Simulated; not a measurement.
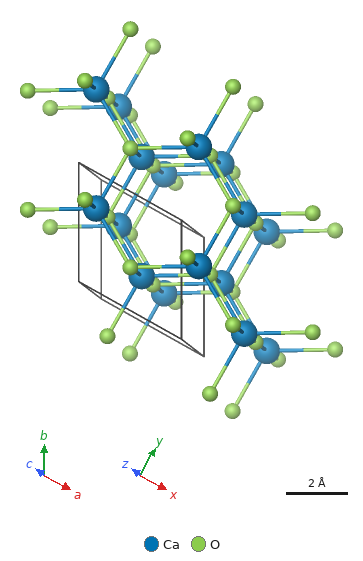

Energy scan for crystalline CaO (P6_3/mmc), in which the cell is strained along x and oppositely along y, with the atoms kept at their fractional coordinates. x, y and z are the Cartesian axes of the input. The picture shows the reference cell. A ball-and-stick model of the cell of the calculation, repeated 2 × 2 × 2 with one cell outlined, seen along the c axis, with a slight tilt.

Computed with DFT PBEsol, scalar-relativistic, plane waves, PAW. Set-up: plane-wave cutoff 420 eV; k-point mesh 9 × 9 × 6; occupations gaussian; smearing width 0.05 eV; no spin polarisation. Energies (free energies at the smearing named) are counted from the cell as listed in its source, which wasn't relaxed.

```
Ca O
1.0
     3.99198    0.00000    0.00000
    -1.99599    3.45715    0.00000
     0.00000    0.00000    4.78484
Ca O
2 2
Direct
  0.33333 0.66667 0.75000
  0.66667 0.33333 0.25000
  0.33333 0.66667 0.25000
  0.66667 0.33333 0.75000
```

> Predict the energy profile (the strain: −0.0200, −0.0150, −0.0100, −0.0050, 0.0000, 0.0050, 0.0100, 0.0150, 0.0175, 0.0200).

| strain | ΔE (meV/atom) |
| --- | --- |
| −0.0200 | 3.01 |
| −0.0150 | 1.70 |
| −0.0100 | 0.75 |
| −0.0050 | 0.18 |
| 0.0000 | 0.00 |
| 0.0050 | 0.18 |
| 0.0100 | 0.76 |
| 0.0150 | 1.74 |
| 0.0175 | 2.38 |
| 0.0200 | 3.14 |

The lowest computed point lies at the strain 0.00 (0.00 meV/atom). At the ends of the scan the energy is 3.01 meV/atom (−0.02) and 3.14 meV/atom (0.02). The unrelaxed reference is under a pressure of −2.4 GPa. The distortion takes the space group from P6_3/mmc to Cmcm. At the strain −0.02 the cell of the drawing goes a 3.992 → 3.912 Å, b 3.992 → 4.032 Å, γ 120.0° → 119.0°.

Run times: 10 of the runs behind this (PBEsol single point; inputs of 4 atoms) took 1.5 to 3 s of wall time each (median 2.8 s), on one thread (processor not recorded). The program was a development build.
